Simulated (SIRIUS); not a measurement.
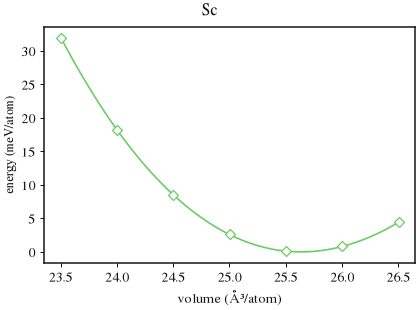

The figure shows the energy against volume for Sc, space group P6_3/mmc (No. 194).

The given structure:
```cif
data_structure
_symmetry_space_group_name_H-M 'P 1'
_symmetry_Int_Tables_number 1
_cell_length_a 3.3090
_cell_length_b 3.3090
_cell_length_c 5.2733
_cell_angle_alpha 90.000
_cell_angle_beta 90.000
_cell_angle_gamma 120.000
_cell_volume 50.00
loop_
_atom_site_label
_atom_site_type_symbol
_atom_site_fract_x
_atom_site_fract_y
_atom_site_fract_z
_atom_site_occupancy
Sc1 Sc 0.66667 0.33333 0.75000 1
Sc2 Sc 0.33333 0.66667 0.25000 1
```

Method: all-electron LAPW DFT, no spin polarisation; energies at scaled volumes of the given cell, shape and fractions fixed, counted from the fit's minimum, third-order Birch-Murnaghan fit (SIRIUS 7.12.0). Level: RPBE.

| setting | value |
| --- | --- |
| k mesh | 9×9×5 |
| occupations | Fermi–Dirac |
| smearing width | 0.05 eV |
| potentials | all electron FP LAPW |
| program settings | basis apw+lo standard, gk cutoff 3.67 1/bohr, pw cutoff 20 1/bohr |

This calculation gives: equilibrium volume 25.64 Å³/atom and bulk modulus 50.8 GPa.

Now the level changes from RPBE to WC. What happens?

The equilibrium volume falls from 25.64 to 23.65 Å³/atom (−7.8 %) and the bulk modulus rises from 50.8 to 57.7 GPa (+14 %).

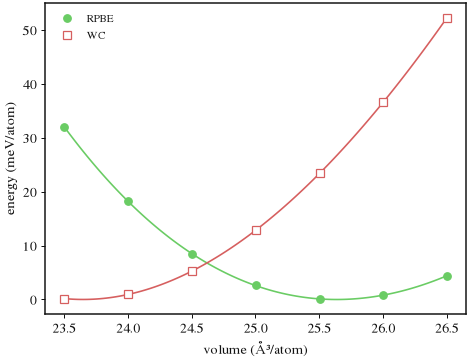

The two results together.

For both, limits of the calculation: the atomic fractions, and in a volume scan the shape, are frozen while scaling, which makes layered, chain and framework solids too stiff.

V0 and the bulk modulus come from third-order Birch–Murnaghan fits.

Wall time of the runs with 2 atoms in the input: WC equation of state, 4.9 min; RPBE equation of state, 5.2 min. They ran on one thread of Arm Neoverse V1. The times give a sense of scale, and aren't a controlled comparison. The hosts were shared, so the times are rough.
